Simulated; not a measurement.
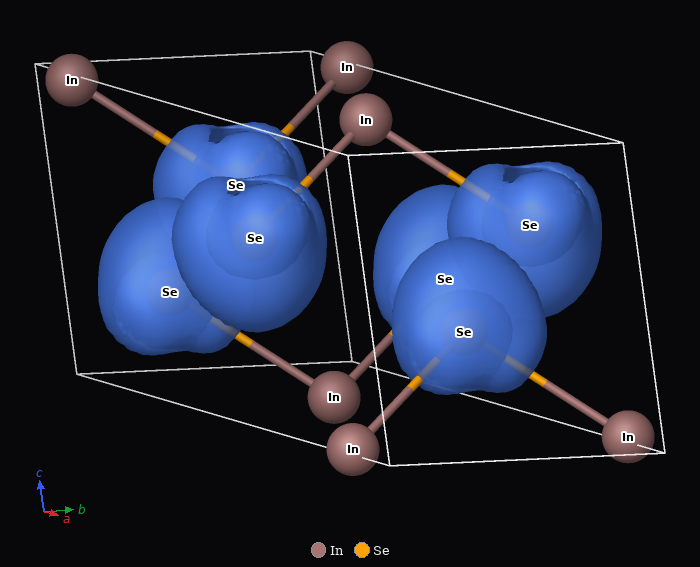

Figure 1: InSe. Isosurface of the electron localisation function at 0.75 (blue), seen slightly off an axis. Only the valence region is drawn (cores and ρ < 0.01 e/Å³ removed). Sticks mark near contacts.

Space group C2/m.

All numbers below come from an electronic-structure code, DFT LDA, scalar-relativistic, plane waves, PAW.

Core electrons are frozen (PAW), and the valence fields are smoothed inside the atomic spheres.

Question: Describe the localisation domains.

Answer: At this value the surface marks out four regions wrapped around Se (the valence shell of each), counted in one cell of 8 atoms. Any copies at cell faces, edges or corners count once. Profiles from the grid: In–Se (2.65 Å): the ELF is about 0.50 at the midpoint. In–In (2.75 Å): the ELF reaches about 0.55 near the midpoint.

Question: Does the calculation make it a metal, or give it a gap?

Answer: It is gapped, with a Kohn–Sham gap of 0.47 eV at the computed k-points, an upper bound to the gap of this method.

A run of the LDA cell relaxation behind this (4 atoms in its input) took 5.2 min (wall time) on one thread of Intel Xeon at 2.5 GHz (Skylake/Cascade Lake), with a peak memory of 0.67 GiB. The host was shared, so the time is rough. The program was a development build.
